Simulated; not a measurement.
A periodic structure is given below.

```
Li Cl
1.0
     5.20969    0.00000    0.00000
     0.00000    5.20969    0.00000
     0.00000    0.00000    5.20969
Li Cl
4 4
Direct
  0.00000 0.00000 0.00000
  0.00000 0.50000 0.50000
  0.50000 0.00000 0.50000
  0.50000 0.50000 0.00000
  0.50000 0.00000 0.00000
  0.50000 0.50000 0.50000
  0.00000 0.00000 0.50000
  0.00000 0.50000 0.00000
```

Say what kind of structure these coordinates give.

The solid is LiCl. The structure has Fm-3m (No. 225) symmetry and a face-centred cubic lattice. Among the common structure types it is rock salt (NaCl type). In the cell are 4 Li, 4 Cl, which makes 4 formula units. Each Li atom is coordinated by six Cl in an octahedral arrangement at 2.60 Å. The coordination shell of Cl holds six Li in an octahedral arrangement at 2.60 Å. The bonds build a three-dimensional framework.

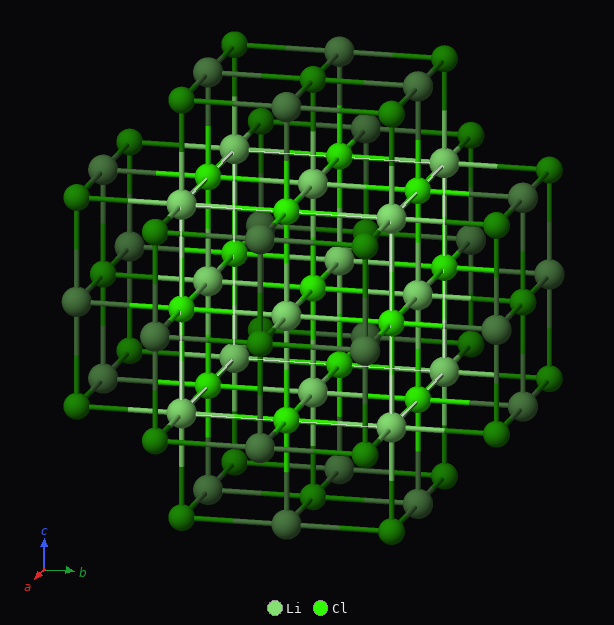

The image is a ball-and-stick drawing of a crystal, viewed slightly off an axis. Lines trace the edges of the conventional unit cell. Atoms just outside the outline that bond to atoms inside are added, in fainter colours.

Its origin is a structure as deposited in the Crystallography Open Database. The cell was then strained or its atoms displaced on purpose. It went into a calculation with the program.

The r2SCAN single point behind this (2 atoms in its input) needed 1.6 s on 4 threads of Arm Neoverse N1, with a peak memory of 0.38 GiB. Launch command: `dft run input.yaml --threads 4 --pin off --max-ram 5529MiB --backend cpu --events-out ev --progress --plain --runs-dir out`. The host was shared, so the time is rough. The program was a development build.
